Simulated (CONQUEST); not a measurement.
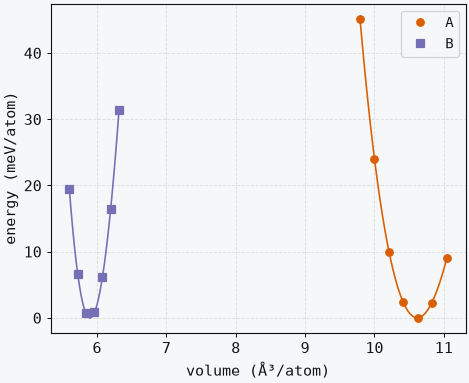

The figure compares two calculations of the energy against volume, each curve from its own zero. The first is for AlN, space group F-43m (No. 216).

The cell holds 4 atoms.

Computed with CONQUEST 1.3: DFT in numerical atomic orbitals with pseudopotentials, no spin polarisation; energies at scaled volumes of the given cell, shape and fractions fixed, counted from the fit's minimum, third-order Birch-Murnaghan fit. Level: PBEsol.

k mesh 9×9×6; occupations Fermi–Dirac; smearing width 0.05 eV; potentials PseudoDojo NC PBEsol; program settings basis DZP, grid points 36,36,48.

In the second, Al is replaced by B on all its sites, which gives BN in the same structure. The second calculation uses k mesh 10×10×7.

Which of A and B is the second calculation, and what did the change do?

Answer. B. The equilibrium volume falls from 10.62 to 5.90 Å³/atom (−44 %) and the bulk modulus rises from 186 to 381 GPa (+105 %).

V0 and the bulk modulus come from third-order Birch–Murnaghan fits.

Of two timed runs behind this (PBEsol equation of state), the shorter took 21 min of wall time and the longer 38 min, on one thread of Intel Xeon Platinum 8175M (Skylake/Cascade Lake) or Intel Xeon Platinum 8488C (Sapphire Rapids). The hosts were shared with other jobs.
